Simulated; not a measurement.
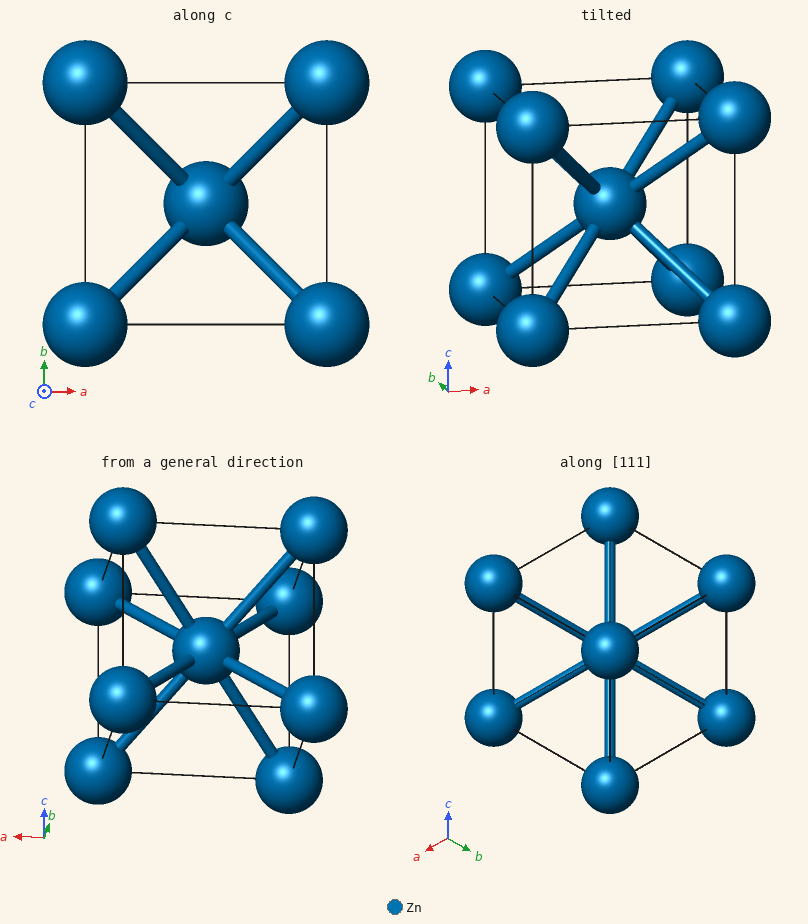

The image is a ball-and-stick drawing of a crystal, viewed along the c axis, slightly off an axis, from a general direction and along [111]. Atoms at the boundary of the conventional unit cell (the box) are drawn once for each face, edge or corner they touch.

The bonds drawn are Zn–Zn up to 2.97 Å (cut-off distances).

Q: How many atoms count towards one cell?

A: 2 (zinc), counting shared atoms by their share.

Q: State the space group and its number.

A: Im-3m (No. 229), with Zn on 2a.

Q: Give the prototype.

A: Body-centred cubic (W type).

Q: Does the bonding give isolated units, chains, sheets or a framework?

A: The bonds build a three-dimensional framework.

The model was built from a structure listed in the Materials Project, with elements exchanged, so it need not be a known form of the compound. Atoms and cell were optimised with the program, DFT PBEsol, scalar-relativistic, plane waves, PAW.

The PBEsol cell relaxation behind this took 19 s on one thread (processor not recorded). The command was `dft run input.yaml --threads 1 --pin off --max-ram 1331MiB --backend cpu --events-out ev --progress --plain --runs-dir out`. The program was a development build.
